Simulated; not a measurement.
Input of the run:

```
crystal:
  lattice:
    - [3.6513143051, 0.0, 0.0]
    - [0.0, 6.0589189161, 0.0]
    - [0.0, 0.0, 28.5323491878]
  atoms:
    - { symbol: S, position: [0.0, 0.7567569611, 0.2979074714] }
    - { symbol: Sn, position: [0.5, 0.0, 0.3348495277] }
    - { symbol: S, position: [0.0, 0.2432430389, 0.3717915839] }
    - { symbol: S, position: [0.5, 0.7567569611, 0.4087336401] }
    - { symbol: Sn, position: [0.0, -0.0112110278, 0.4465708966] }
    - { symbol: S, position: [0.5, 0.2519087221, 0.4796611965] }
    - { symbol: S, position: [0.0, 0.7669942475, 0.522471129] }
    - { symbol: Sn, position: [0.5, 0.0386953091, 0.555062292] }
    - { symbol: S, position: [0.0, 0.186605907, 0.6031906959] }
    - { symbol: "N", position: [0.5, 0.0386953091, 0.6361357574] }
    - { symbol: "N", position: [0.5, 0.0386953091, 0.674688489] }
basis:
  ecutwfc: 420
kpoints:
  mp_grid: { grid: [7, 5, 1] }
hamiltonian:
  xc: pbesol
scf:
  occupations: { method: gaussian, width: 0.05 }
output:
  forces: true
  eigenvalues: true
  write_density: true
  write_potential: true
  elf: true
  volumetric_format: npy
relax:
  adjacent_minimum: "off"
  f_tol: 0.03
  max_steps: 70
  constraints: [{ sites: [0, 1, 2, 3] }]
efield:
  axis: 3
  dipole_correction: true
  ramp_width: 0.04
```

Run as:
```bash
dft run input.yaml --threads 2 --pin off --max-ram 5120MiB --backend cpu --events-out ev --progress --plain --runs-dir out
```

What does the potential across the slab give for the band edges against vacuum?

From the vacuum level at the right face the ionisation potential is 6.42 eV and the electron affinity 5.33 eV; at the left face they are 6.49 and 5.40 eV. The slab's gap, their difference before rounding, is 1.09 eV. The vacuum levels differ by 0.07 eV, so the slab carries a dipole along its normal. Atoms held fixed in the relaxation can make the faces differ, or add to their difference. The outermost atoms are 10.9 Å apart, which leaves 17.7 Å of vacuum in a cell 28.5 Å high.

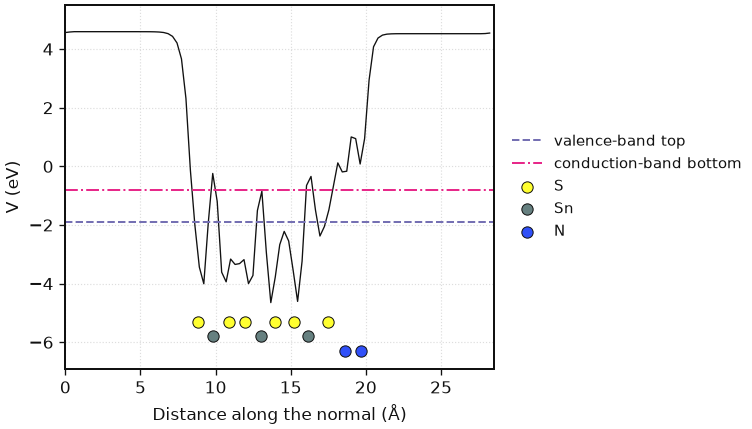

Plane-averaged electrostatic potential energy of an electron across the slab; circles at the bottom mark the heights of the atoms (positions after relaxation).

The PBEsol relaxation behind this (11 atoms in its input) took 17 min of wall time on 2 threads of Arm Neoverse V1, with a peak memory of 0.93 GiB. The host was shared, so the time is rough. The program was a development build.
